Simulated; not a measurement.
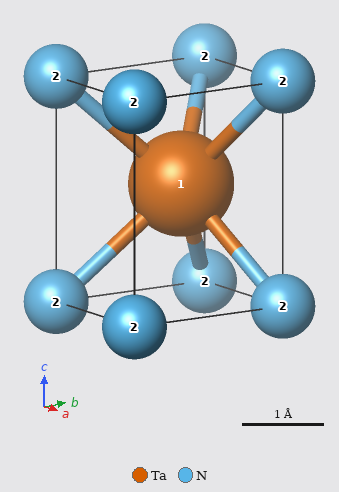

*The structure (ball-and-stick view of the cell of the calculation, seen slightly off an axis; atoms are numbered from 1 in the order of the input).*

Near neighbours in the crystal (not all of them lie inside the picture): Ta has 6 N at 2.18 Å and 8 Ta at 2.83 to 2.87 Å; N has 6 Ta at 2.18 Å.

Phonon calculation, with input and output: TaN

The run: phonon calculation of TaN (P-6m2, 2 atoms in the cell). Method and program: DFT PBEsol, scalar-relativistic, plane waves, PAW, no spin polarisation.

The structure derives from an entry of the Crystallography Open Database. It belongs to a series of runs on one base structure; here: zone-centre phonons at 20 GPa. Figures and captions count atoms from 1; the log counts them from 0 in places.

Output:
```
zone centre: on kpoints.mp_grid the ground state, and the responses unless they are solved on pairs of k-points, stand on 728 of the mesh's 4536 k-points, reduced under 4 symmetry operations, with k and −k counted as one. Each operation leaves every solved displacement unchanged or reverses it
Engine: dft, x86_64-unknown-linux-gnu
Pseudopotentials: kind: paw
Pseudopotential: Ta, paw, valence charge 13, recommended cutoff 420 eV (normal), Ta.paw
Pseudopotential: N, paw, valence charge 5, recommended cutoff 420 eV (normal), N.paw
Functional definition: PBEsol
  exchange = pbesol_x
  correlation = pbesol_c
Crystal: 2 atoms, lattice volume = 20.224 Å³
Basis set: ecut = 420 eV, 405 PW (Γ), exchange–correlation on 40×40×40 points (8 copies of the dense FFT grid, shifted against one another)
Bands: 13, of which v1, the nominal top of the filled ones, is band 9 counted from 1 (8 counted from 0)
Symmetry: 12 space group operations
k-points: 728 of 4536 (irreducible under 4 space group operations, time reversal used)
Non-local potential: Ta, projectors of the file, l = 0: 3, l = 1: 2, l = 2: 2, l = 3: 1
Non-local potential: N, projectors of the file, l = 0: 2, l = 1: 2, l = 2: 1
PAW form: soft (Blöchl's): semilocal exchange-correlation on the pseudo side does not see the compensation charge
PAW frozen core: Ta, regenerated for the run's functional, and the local potential with it (the file was generated under x = pbe(κ = 0.804, μ = 0.2195149727645171), c = pbe(β = 0.06672455060314922))
PAW frozen core: N, regenerated for the run's functional, and the local potential with it (the file was generated under x = pbe(κ = 0.804, μ = 0.2195149727645171), c = pbe(β = 0.06672455060314922))
PAW one-centre angular grid: Ta, 590 points (default); XC on 64 Gauss nodes
PAW one-centre angular grid: N, 110 points (default); XC on 64 Gauss nodes
Initial density: superposition of atomic densities (neutral atoms: chi_scale 0, normalization atom), corrected by the library's trained network
Initial wavefunctions: pseudopotential atomic-orbital guess
Functional: x = pbesol(κ = 0.804, μ = 0.12345679012345678), c = pbesol(β = 0.046)
SCF iter   1: F=—  HF=-10187.601606 eV  |F-HF|=—  |Δ(HF+E_count)|=         —  Δρ=1.92e-2  dr2=7.23e-2  ethr=1.77e-3  ⟨swp⟩=5.3  Hψ=46871  notcnv=0
preconditioner: auto → none  [metal: Δε(μ)=0.087 eV  Ē_g=11.562 eV  σ=0.150 eV  W_gap=0.14  n_scr=8 (ndim 8)  ℏωp=26.1 eV  f_vac=0.000  D(μ)=0.11/eV (n_scr^D=0)  sad-step TF]
SCF iter   2: F=—  HF=-10187.593240 eV  |F-HF|=—  |Δ(HF+E_count)|=   8.37e-3  Δρ=1.18e-2  dr2=3.14e-2  ethr=4.02e-4  ⟨swp⟩=1.0  Hψ=15288  notcnv=0
SCF iter   3: F=—  HF=-10187.585904 eV  |F-HF|=—  |Δ(HF+E_count)|=   7.34e-3  Δρ=1.23e-3  dr2=1.71e-4  ethr=1.74e-4  ⟨swp⟩=2.1  Hψ=12102  notcnv=0
SCF iter   4: F=—  HF=-10187.585821 eV  |F-HF|=—  |Δ(HF+E_count)|=   8.29e-5  Δρ=2.44e-4  dr2=8.23e-6  ethr=9.47e-7  ⟨swp⟩=2.1  Hψ=15455  notcnv=0
SCF iter   5: F=—  HF=-10187.585819 eV  |F-HF|=—  |Δ(HF+E_count)|=   2.66e-6  Δρ=1.88e-5  dr2=2.94e-8  ethr=4.57e-8  ⟨swp⟩=2.7  Hψ=14862  notcnv=0
SCF iter   6: F=—  HF=-10187.585818 eV  |F-HF|=—  |Δ(HF+E_count)|=   5.71e-7  Δρ=3.16e-6  dr2=5.14e-10  ethr=1.63e-10  ⟨swp⟩=2.1  Hψ=15848  notcnv=0
SCF iter   7: F=—  HF=-10187.585818 eV  |F-HF|=—  |Δ(HF+E_count)|=  2.53e-10  Δρ=4.36e-7  dr2=2.15e-11  ethr=2.86e-12  ⟨swp⟩=2.8  Hψ=15694  notcnv=0
SCF iter   8: F=-10187.585818 eV  HF=-10187.585818 eV  |F-HF|=7.28e-12  |Δ(HF+E_count)|=  1.82e-12  Δρ=3.93e-8  dr2=2.55e-13  ethr=1.00e-12  ⟨swp⟩=6.0  Hψ=38184  notcnv=0
the search or the solves at the SCF's close seem to have found levels that the self-consistency loop had missed (the run counts 2). By its estimate they hold under 1e-12 electrons; where the run keeps them, the occupations were computed again with them
SCF 1 converged in 8 iterations: F = -10187.585818 eV  dr2 = 2.55e-13
  greatest PAW one-centre occupation: 1.000 electrons in one spin orbital (limit 2), on the Ta atom at site 0 (counted from 0), in its partial waves of l = 0
DFPT response loops at Γ: preconditioner auto → Kerker (q_TF=auto, 2.676 Å⁻¹) (partly filled bands, converged f_vac=0.000); β = 1.00, the filter's whole step (`scf.mixing.beta` (0.50) is not read by the response loops under this deck's `scf.mixing.preconditioner`; to damp them name `kerker` or `kerker_dos`, under which they read `scf.mixing.beta`, and type it under 1.00, their step now; both keys bind the ground state too); Broyden in place of MSR1
SCF converged after 8 iterations
Free energy (F): -10187.585818 eV
Harris-Foulkes:  -10187.585818 eV  (|F-HF|=7.28e-12)
Internal energy: -10187.576016 eV  (E = F + TS)
E sigma→0 (E₀):  -10187.580917 eV
Entropy (-TS):   -0.009802 eV (-4.901 meV/atom)
Fermi energy:    21.570754 eV
--- Per-component energies (eV) ---
  E_band       = -29.634190
  E_kinetic    = 504.142838
  E_local      = -562.022335  (includes V_loc(G=0)·N_el)
  E_nonlocal   = 63.566516
  E_hartree    = 192.170764
  E_xc         = -279.470341
  E_vxc        = -283.699913  (∫ρ·V_xc dr)
  E_paw        = -8396.185435  (= ΣΔE_a)
  E_vpaw       = -135.963057  (= ΣTr[D̂ρ^β])
  E_aug_tail   = 0.000236  (compensation charges beyond the density's cutoff)
  E_ewald      = -1710.020003
  E_core_change = 0.241745  (= ΣΔE_core)
  E_smearing   = -0.009802  (= −TS)
  E_closure    = 0.000000  (closes the sum)
  Σ components = -10187.585818   (vs F -10187.585818, Δ=0.00e0)
--- Band table (eV; the first three rows and the last of 728) ---
  k-point 0: bands = ["-46.6796", "-13.0332", "-12.7187", "-12.7187", "3.3382", "16.7016", "16.7016", "16.9975", "18.5196", "24.2376", "25.3965", "25.3965", "25.8878"]
  k-point 1: bands = ["-46.6763", "-13.0958", "-12.7138", "-12.7138", "3.4597", "16.6327", "16.7470", "16.7470", "18.8292", "24.4144", "24.6195", "24.6195", "26.4588"]
  k-point 2: bands = ["-46.6671", "-13.2675", "-12.6999", "-12.6999", "3.8066", "15.8145", "16.8758", "16.8758", "19.5535", "23.6268", "23.6268", "24.8869", "26.8244"]
  k-point 727: bands = ["-46.5120", "-13.8339", "-13.6034", "-13.1186", "5.5188", "13.4492", "14.4118", "17.2808", "20.4841", "26.0813", "26.9910", "28.1600", "29.2381"]
--- Phonons (Γ-DFPT): 4 representative perturbations + reference, on 728 of 4536 k-points (Σ response iterations 12) ---
  k mesh reduced under 4 symmetry operations, with k and −k counted as one. Each operation leaves every solved displacement unchanged or reverses it
  ASR residual: 8.450e-5 → 0.000e0 eV/Å²; symmetrization residual: 3.657e-7 eV/Å²
  ASR residual per site (eV/Å²): 8.45e-5 3.41e-5
  Γ frequencies (cm⁻¹): 0.00 0.00 0.00 575.76 575.76 617.89
  non-analytic LO–TO correction: not included (Born effective charges unavailable; polar crystals: no LO–TO splitting at Γ)
```

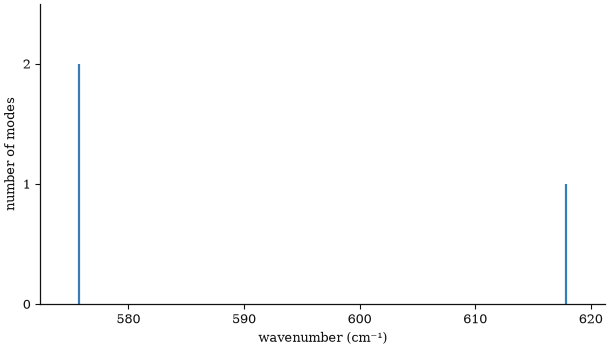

*Optical phonons at the zone centre (no LO–TO term); neighbouring modes closer than 3 cm⁻¹ are counted in one stick.*

3 modes from 576 to 618 cm⁻¹, none imaginary.

This output came from the following input.

The input:
```yaml
crystal:
  lattice:
    - [2.8731337852, 0.0, 0.0]
    - [-1.4365668926, 2.4882068464, 0.0]
    - [0.0, 0.0, 2.8290045573]
  atoms:
    - { symbol: Ta, position: [0.3333333333, 0.6666666667, 0.5] }
    - { symbol: "N", position: [0.0, 0.0, 0.0] }
basis:
  ecutwfc: 420
kpoints:
  mp_grid: { grid: [18, 18, 14] }
hamiltonian:
  xc: pbesol
scf:
  occupations: { method: fermi_dirac, width: 0.15 }
output:
  eigenvalues: true
phonons:
  method: dfpt
  eigenvectors: true
```

Run as:
```bash
dft run input.yaml --threads 1 --pin off --max-ram 3072MiB --backend cpu --events-out ev --progress --plain --runs-dir out
```

Key numbers:

| quantity | value |
| --- | --- |
| outcome | converged |
| space group (tolerance 0.01 Å) | P-6m2 (187) |
| electrons treated | 18 |
| free energy | −10187.5858 eV |
| Fermi energy | 21.571 eV |
| gap on the k-point mesh | none (metallic) |
| hardware | 1 thread of Intel Xeon @ 2.50GHz (Skylake/Cascade Lake), 189 GiB of memory available, shared host |
| wall time | 2.6 min |
| peak memory | 0.86 GiB |

Remarks:

Results are sensitive to the k-point mesh. Spin–orbit coupling is left out, which matters for Ta.
